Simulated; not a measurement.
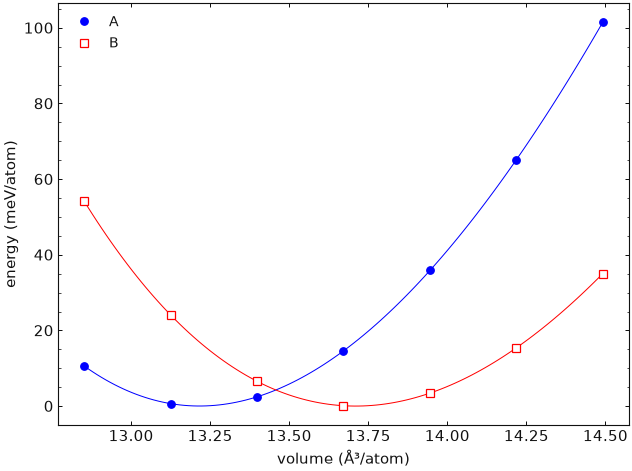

The figure compares two calculations of the energy against volume, each curve from its own zero. The first is for Rh, space group Fm-3m (No. 225).

The cell holds 1 atom.

How it was computed, with an electronic-structure code: plane-wave DFT, no spin polarisation; energies at scaled volumes of the given cell, shape and fractions fixed, counted from the fit's minimum, third-order Birch-Murnaghan fit. Level: LDA.

```tsv
setting	value
k mesh	12×12×12
occupations	Fermi–Dirac
smearing width	0.05 eV
potentials	built-in PAW
wave cutoff	420 eV
density cutoff	1680 eV
```

In the second, the level changes from LDA to r2SCAN. The second calculation uses wave cutoff 500.0 eV.

### Which of A and B is the second calculation, and what did the change do?

B. The equilibrium volume rises from 13.22 to 13.71 Å³/atom (+3.7 %) and the bulk modulus falls from 319 to 282 GPa (−12 %).

V0 and the bulk modulus come from third-order Birch–Murnaghan fits.

Wall time of the runs: LDA single point (7 runs), 0.68 to 1 s each; r2SCAN single point (7 runs), 1.1 to 1.7 s each; LDA equation of state, 5.6 s; r2SCAN equation of state, 8.8 s. They ran on 2 threads of AMD EPYC 7R43 (Zen 3). This isn't a like-for-like benchmark. The hosts were shared, and the program was a development build.
